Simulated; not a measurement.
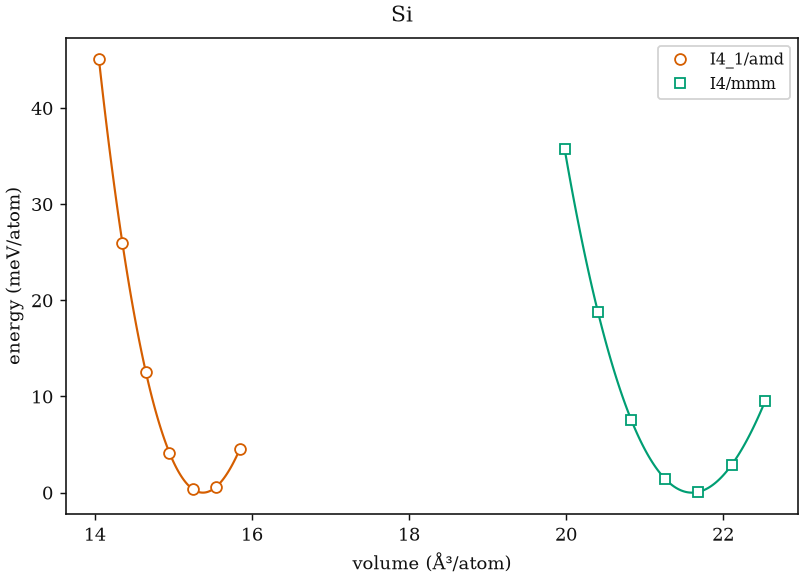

The picture above shows the energy against volume, with one curve for each structure, for Si. Each energy curve has its own zero, so the curves don't rank the structures.

Computed with an electronic-structure code: plane-wave DFT, no spin polarisation; energies at scaled volumes of the given cell, shape and fractions fixed, counted from the fit's minimum, third-order Birch-Murnaghan fit. Level: PBE.

```csv
setting,value
occupations,Fermi–Dirac
smearing width,0.05 eV
potentials,built-in PAW
wave cutoff,420 eV
density cutoff,1680 eV
```

Settings that differ: I4_1/amd: k mesh 11×11×11; I4/mmm: k mesh 8×8×8.

Q: Order the curves by fitted equilibrium volume, smallest first.

A: I4_1/amd 15.377, I4/mmm 21.605 Å³/atom.

Q: Order the curves by fitted bulk modulus, smallest first.

A: I4/mmm 82.0, I4_1/amd 106.9 GPa.

Keep in mind: the atomic fractions, and in a volume scan the shape, are frozen while scaling, which makes layered, chain and framework solids too stiff.

Timing: of two timed runs behind this (PBE equation of state; inputs of 2 to 4 atoms), the shorter needed 9.8 s of wall time and the longer 14 s, on 2 threads of Arm Neoverse V1 or Intel Xeon Platinum 8488C (Sapphire Rapids). The hosts were shared, so the times are rough. The program was a development build.
